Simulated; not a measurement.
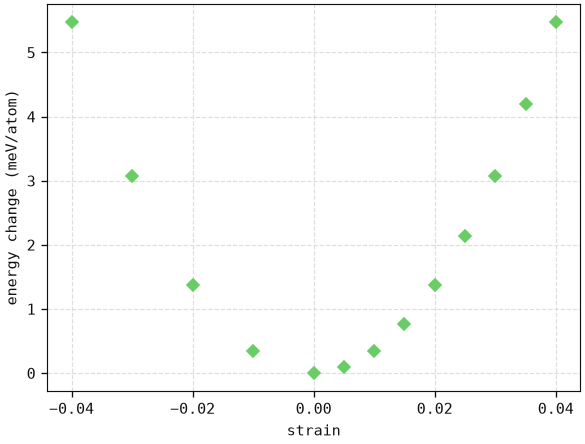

The figure shows the energy change against strain.

Method: homogeneous strain of a crystal along one Voigt pattern with engineering shear, fractional coordinates fixed, by plane-wave density functional theory with PAW datasets, free energies less that of the undisturbed cell, pressure positive in compression; scalar-relativistic. Level: r2SCAN, no spin polarisation.

> For which of these solids was it computed?
A. YHg, Pm-3m (No. 221), 25.0 Å³/atom, strain pattern [0, 0, 0, 0, 0, 1]
B. Sr, Im-3m (No. 229), 57.0 Å³/atom, strain pattern [0, 1, 0, 0, 0, 0]
C. CsGeI₃, R3m (No. 160), 42.8 Å³/atom, strain pattern [0, 1, 0, 0, 0, 0]

A, YHg: energy change from 0.00 meV/atom to 5.48 meV/atom. The others give: CsGeI₃, energy change from −0.99 meV/atom to 30.20 meV/atom; Sr, energy change from 0.00 meV/atom to 63.21 meV/atom.

For CsGeI₃, limits of the calculation: reference crystal is not relaxed.

For Sr, limits of the calculation: reference crystal is not relaxed.

For YHg, limits of the calculation: reference crystal is not relaxed.

Cost: 25 of the runs behind this (r2SCAN single point) took 9.1 s to 3.1 min of wall time each (median 51 s), on one thread of Arm Neoverse V1. Launch command: `dft run input.yaml --threads 1 --pin off --max-ram 2560MiB --backend cpu --events-out ev --progress --plain --runs-dir out`. The hosts were shared, so the times are rough. The program was a development build.
